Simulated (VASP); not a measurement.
# Geometry relaxation, with input and output: P (part 2 of 3)

The same run, continued: P (R-3m, 2 atoms in the cell); Kohn-Sham DFT of a periodic cell, PBEsol with D3(BJ), VASP PAW PBE potentials, recommended, no spin polarisation (VASP 6.6.1); cutoff 520 eV, 6×6×6 k-mesh, Gaussian smearing of 0.02 eV. The structure derives from a Materials Project entry.

Geometry of the input (Å; fractional positions):
```
1.7257  0.9963  3.1297
-1.7257  0.9963  3.1297
0.0000  -1.9927  3.1297
P  0.2271  0.2271  0.2271
P  0.7729  0.7729  0.7729
```

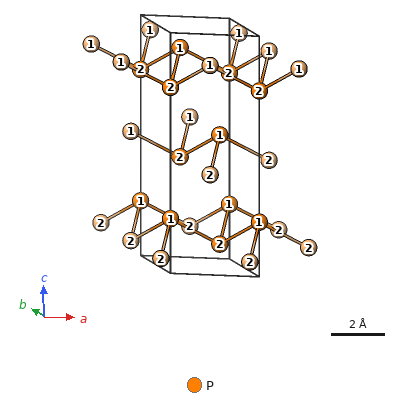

Figure 1. The input geometry (ball-and-stick view of the cell 3 times as large as that of the calculation, set on its symmetry axes, seen slightly off an axis; neighbours outside the cell are drawn fainter; atoms are numbered from 1 in the order of the input). An atom can appear more than once, as a periodic image.

## Parts of OUTCAR, continued
```
 Subroutine GETGRP returns: Found 12 space group operations
 (whereof 12 operations were pure point group operations)
 out of a pool of 12 trial point group operations.

The static configuration has the point symmetry D_3d.

Analysis of symmetry for dynamics (positions and initial velocities):
=====================================================================
 Subroutine PRICEL returns:
 Original cell was already a primitive cell.

 Routine SETGRP: Setting up the symmetry group for a
 trigonal (rhombohedral) supercell.

 Subroutine GETGRP returns: Found 12 space group operations
 (whereof 12 operations were pure point group operations)
 out of a pool of 12 trial point group operations.

The dynamic configuration has the point symmetry D_3d.

 Subroutine INISYM returns: Found 12 space group operations
 (whereof 12 operations are pure point group operations),
 and found     1 'primitive' translations

----------------------------------------------------------------------------------------

                                     Primitive cell

  volume of cell :      32.2875

  direct lattice vectors                    reciprocal lattice vectors
     1.725725180  0.996347900  3.129680010     0.289733270  0.167277582  0.106507161
    -1.725725180  0.996347900  3.129680010    -0.289733270  0.167277582  0.106507161
     0.000000000 -1.992695790  3.129680010     0.000000000 -0.334555163  0.106507162

  length of vectors
     3.710220142  3.710220142  3.710220139     0.351099605  0.351099605  0.351099605

  position of ions in fractional coordinates (direct lattice)
     0.227080250  0.227080250  0.227080250
     0.772919750  0.772919750  0.772919750

  ion indices of the primitive-cell ions
   primitive index   ion index
                 1           1
                 2           2

----------------------------------------------------------------------------------------

 KPOINTS: Automatic mesh

Automatic generation of k-mesh.
 Grid dimensions read from file:
 generate k-points for:    6    6    6

 Generating k-lattice:

  Cartesian coordinates                     Fractional coordinates (reciprocal lattice)
     0.048288878  0.027879597  0.017751194     0.166666667  0.000000000  0.000000000
    -0.048288878  0.027879597  0.017751194     0.000000000  0.166666667  0.000000000
     0.000000000 -0.055759194  0.017751194     0.000000000  0.000000000  0.166666667

  Length of vectors
     0.058516601  0.058516601  0.058516601

  Shift w.r.t. Gamma in fractional coordinates (k-lattice)
     0.000000000  0.000000000  0.000000000

 Subroutine IBZKPT returns following result:
 ===========================================

 Found     32 irreducible k-points:

 Following reciprocal coordinates:
            Coordinates               Weight
  0.000000  0.000000  0.000000      1.000000
  0.166667  0.000000  0.000000      6.000000
  0.333333  0.000000 -0.000000      6.000000
  0.500000  0.000000  0.000000      3.000000
  0.166667  0.166667  0.000000      6.000000
  0.333333  0.166667  0.000000     12.000000
  0.500000  0.166667  0.000000     12.000000
 -0.333333  0.166667 -0.000000     12.000000
 -0.166667  0.166667  0.000000      6.000000
  0.333333  0.333333 -0.000000      6.000000
  0.500000  0.333333  0.000000     12.000000
 -0.333333  0.333333  0.000000      6.000000
  0.500000  0.500000  0.000000      3.000000
  0.166667  0.166667  0.166667      2.000000
  0.333333  0.166667  0.166667      6.000000
  0.500000  0.166667  0.166667      6.000000
 -0.333333  0.166667  0.166667      6.000000
 -0.166667  0.166667  0.166667      6.000000
  0.333333  0.333333  0.166667      6.000000
  0.500000  0.333333  0.166667     12.000000
 -0.333333  0.333333  0.166667     12.000000
 -0.166667  0.333333  0.166667     12.000000
  0.500000  0.500000  0.166667      6.000000
 -0.333333  0.500000  0.166667     12.000000
 [... further k-points ...]
   k-points           NKPTS =     32   k-points in BZ     NKDIM =     32   number of bands    NBANDS=      9
   number of dos      NEDOS =    301   number of ions     NIONS =      2
   total plane-waves  NPLWV =  21952
   dimension x,y,z NGX =    28 NGY =   28 NGZ =   28
   dimension x,y,z NGXF=    56 NGYF=   56 NGZF=   56
   ions per type =               2
   NGX,Y,Z   is equivalent  to a cutoff of  12.55, 12.55, 12.55 a.u.
   NGXF,Y,Z  is equivalent  to a cutoff of  25.09, 25.09, 25.09 a.u.
 SYSTEM =  unknown system
   PREC   = accura    normal or accurate (medium, high low for compatibility)
   ISTART =      0    job   : 0-new  1-cont  2-samecut
   ICHARG =      2    charge: 1-file 2-atom 10-const
   ISPIN  =      1    spin polarized calculation?
   LNONCOLLINEAR =      F non collinear calculations
   LSORBIT =      F    spin-orbit coupling
   LASPH  =      T    aspherical Exc in radial PAW
   ENCUT  =  520.0 eV  38.22 Ry    6.18 a.u.   6.90  6.90  6.90*2*pi/ulx,y,z
   NELM   =     60;   NELMIN=  2; NELMDL= -5     # of ELM steps
   EDIFF  = 0.1E-06   stopping-criterion for ELM
   LREAL  =      F    real-space projection
   EDIFFG = -.2E-02   stopping-criterion for IOM
   NSW    =     80    number of steps for IOM
   IBRION =      2    ionic relax: 0-MD 1-quasi-New 2-CG
   NFREE  =      1    steps in history (QN), initial steepest desc. (CG)
   ISIF   =      3    stress and relaxation
   ISYM   =      2    0-nonsym 1-usesym 2-fastsym
   POTIM  = 0.5000    time-step for ionic-motion
   TEBEG  =    0.0;   TEEND  =   0.0 temperature during run
   PSTRESS=   60.0 pullay stress
   NELECT =      10.0000    total number of electrons
   NUPDOWN=      -1.0000    fix difference up-down
   EMIN   =  10.00;   EMAX   =-10.00  energy-range for DOS
   EFERMI =   0.00;   METHOD = LEGACY
   ISMEAR =     0;   SIGMA  =   0.02  broadening in eV -4-tet -1-fermi 0-gaus
   EFERMI_NEDOS =   21; number of points for ismear=-14 and -15
   IALGO  =     68    algorithm
   IMIX   =      4    mixing-type and parameters
     AMIX     =   0.40;   BMIX     =  1.00
     AMIX_MAG =   1.60;   BMIX_MAG =  1.00
  volume/ion in A,a.u.               =      16.14       108.94
  Fermi-wavevector in a.u.,A,eV,Ry     =   1.107636  2.093128 16.692396  1.226857
  Thomas-Fermi vector in A             =   2.244152
   LORBIT       =      0    0 simple, 1 ext, 2 COOP (PROOUT), +10 PAW based schemes
   GGA     = PS    functional components
   LHFCALC =     F    Hartree Fock is set to
   AEXX    =    0.0000 exact exchange contribution
   IVDW    =    12    specifies the selected vdW correction
   LEPSILON=     F    determine dielectric tensor
   LRPA    =     F    only Hartree local field effects (RPA)
 conjugate gradient relaxation of ions
 non-spin polarized calculation
 RMM-DIIS sequential band-by-band and
 Gauss-broadening in eV      SIGMA  =   0.02
  energy-cutoff  :      520.00
  volume of cell :       32.29
 maximum number of plane-waves:       883
   NGX = 13   NGY = 13   NGZ = 13

--------------------------------------- Ionic step        1  -------------------------------------------

 number of electron      10.0000000 magnetization

 Free energy of the ion-electron system (eV)
  ---------------------------------------------------
  ext. energy  EPLUGINS =         0.00000000
  ---------------------------------------------------
  free energy    TOTEN  =       -11.58533925 eV

  energy without entropy =      -11.58523437  energy(sigma->0) =      -11.58528681

 E-fermi :   8.9797     XC(G=0): -10.8758     alpha+bet :-13.6773

 val. band max:        8.9067564664   @ k =   0.5000   0.5000   0.0000
 cond. band min:       8.9797001911   @ k =   0.3333   0.3333   0.3333
 fundamental gap:      0.0729437247
 Fermi energy:         8.9796854281

 k-point     1 :       0.0000    0.0000    0.0000
  band No.  band energies     occupation
      1      -7.6175      2.00000
      2       5.3057      2.00000
      3       5.7509      2.00000
      4       6.0369      2.00000
      5       6.0369      2.00000
      6      10.2417      0.00000
      7      11.5467      0.00000
      8      11.5467      0.00000
      9      14.6725      0.00000

 k-point     2 :       0.1667    0.0000    0.0000
  band No.  band energies     occupation
      1      -7.1675      2.00000
      2       2.7084      2.00000
      3       5.5485      2.00000
      4       5.7242      2.00000
      5       7.1440      2.00000
      6      10.6143      0.00000
      7      11.1987      0.00000
      8      11.4814      0.00000
      9      13.4071      0.00000

 k-point     3 :       0.3333    0.0000   -0.0000
  band No.  band energies     occupation
      1      -5.8441      2.00000
      2      -0.6009      2.00000
      3       5.2597      2.00000
      4       5.4230      2.00000
      5       7.8833      2.00000
      6       9.4369      0.00000
      7       9.8046      0.00000
      8       9.9504      0.00000
      9      15.3991      0.00000

 k-point     4 :       0.5000    0.0000    0.0000
  band No.  band energies     occupation
      1      -4.1544      2.00000
      2      -3.0142      2.00000
      3       5.0787      2.00000
      4       5.5192      2.00000
      5       8.2017      2.00000
      6       8.6679      2.00000
      7       9.0286      0.00054
      8       9.4218      0.00000
      9      17.6593      0.00000

 k-point     5 :       0.1667    0.1667    0.0000
  band No.  band energies     occupation
      1      -7.0587      2.00000
      2       2.8714      2.00000
      3       4.5403      2.00000
      4       5.1457      2.00000
      5       7.7712      2.00000
      6       9.9955      0.00000
      7      10.8839      0.00000
      8      12.6090      0.00000
      9      13.8267      0.00000

 [... the levels of 18 k-points are left out ...]

 k-point    24 :      -0.3333    0.5000    0.1667
  band No.  band energies     occupation
      1      -3.5819      2.00000
      2      -1.5076      2.00000
      3       1.2549      2.00000
      4       2.3090      2.00000
      5       6.2279      2.00000
      6      10.9483      0.00000
      7      11.9700      0.00000
      8      15.7665      0.00000
      9      16.0809      0.00000

 [... further k-points ...]

------------------------ aborting loop because EDIFF is reached ----------------------------------------

 Edisp (eV)   -0.70006

 E8    (eV) :    -0.4152

  FORCE on cell =-STRESS in cart. coord.  units (eV):
  Direction    XX          YY          ZZ          XY          YZ          ZX
  --------------------------------------------------------------------------------------
  -------------------------------------------------------------------------------------
  Total      -1.06866    -1.06866    -1.35680     0.00000    -0.00000    -0.00000
  in kB     -53.02932   -53.02932   -67.32759     0.00000    -0.00000    -0.00000
  external pressure =     -117.80 kB  Pullay stress =       60.00 kB

 VOLUME and BASIS-vectors are now :
 -----------------------------------------------------------------------------
  energy-cutoff  :      520.00
  volume of cell :       32.29
      direct lattice vectors                 reciprocal lattice vectors
     1.725725180  0.996347900  3.129680010     0.289733270  0.167277582  0.106507161
    -1.725725180  0.996347900  3.129680010    -0.289733270  0.167277582  0.106507161
     0.000000000 -1.992695790  3.129680010     0.000000000 -0.334555163  0.106507162

 POSITION                                       TOTAL-FORCE (eV/Angst)
 -----------------------------------------------------------------------------------
      0.00000      0.00000      2.13207         0.000000      0.000000      0.016597
      0.00000      0.00000      7.25697         0.000000     -0.000000     -0.016597
 -----------------------------------------------------------------------------------
    total drift:                                0.000000     -0.000000     -0.000000

  FREE ENERGIE OF THE ION-ELECTRON SYSTEM (eV)
  ---------------------------------------------------
  free  energy   TOTEN  =       -12.2853964570 eV

  energy  without entropy=      -12.2852915705  energy(sigma->0) =      -12.28534401

  enthalpy is  TOTEN    =       -11.0762622756 eV   P V=        1.2091341815

--------------------------------------- Ionic step        2  -------------------------------------------

 number of electron      10.0000000 magnetization

------------------------ aborting loop because EDIFF is reached ----------------------------------------

 Edisp (eV)   -0.83906

 E8    (eV) :    -0.4980

  FORCE on cell =-STRESS in cart. coord.  units (eV):
  Direction    XX          YY          ZZ          XY          YZ          ZX
  --------------------------------------------------------------------------------------
  -------------------------------------------------------------------------------------
  Total       2.90980     2.90980     1.49880    -0.00000     0.00000     0.00000
  in kB     172.33449   172.33449    88.76727    -0.00000     0.00000     0.00000
  external pressure =       84.48 kB  Pullay stress =       60.00 kB

 VOLUME and BASIS-vectors are now :
 -----------------------------------------------------------------------------
  energy-cutoff  :      520.00
  volume of cell :       27.05
      direct lattice vectors                 reciprocal lattice vectors
     1.630907963  0.941605154  2.935972308     0.306577692  0.177002713  0.113534222
    -1.630907963  0.941605154  2.935972308    -0.306577692  0.177002713  0.113534222
     0.000000000 -1.883210299  2.935972309     0.000000000 -0.354005427  0.113534223

 POSITION                                       TOTAL-FORCE (eV/Angst)
 -----------------------------------------------------------------------------------
      0.00000      0.00000      2.00086         0.000000      0.000000      1.295691
      0.00000      0.00000      6.80706         0.000000     -0.000000     -1.295691
 -----------------------------------------------------------------------------------
    total drift:                               -0.000000     -0.000000      0.000000

  FREE ENERGIE OF THE ION-ELECTRON SYSTEM (eV)
  ---------------------------------------------------
  free  energy   TOTEN  =       -12.1961966180 eV

  energy  without entropy=      -12.1961966180  energy(sigma->0) =      -12.19619662

  enthalpy is  TOTEN    =       -11.1831203255 eV   P V=        1.0130762926

--------------------------------------- Ionic step        3  -------------------------------------------

 number of electron      10.0000000 magnetization

------------------------ aborting loop because EDIFF is reached ----------------------------------------

 Edisp (eV)   -0.79013

 E8    (eV) :    -0.4688

  FORCE on cell =-STRESS in cart. coord.  units (eV):
  Direction    XX          YY          ZZ          XY          YZ          ZX
  --------------------------------------------------------------------------------------
  -------------------------------------------------------------------------------------
  Total       1.25735     1.25735     0.27229     0.00000     0.00000     0.00000
  in kB      70.23179    70.23178    15.20923     0.00000     0.00000     0.00000
  external pressure =       -8.11 kB  Pullay stress =       60.00 kB

 VOLUME and BASIS-vectors are now :
```

Run time: the PBEsol+D3(BJ) cell relaxation behind this (2 atoms in its input) took 78 s (wall time) on one MPI rank of AMD EPYC 7R13 (Zen 3). Command: `mpirun -np 1 vasp_std > vasp.out`. The host was shared with other jobs.
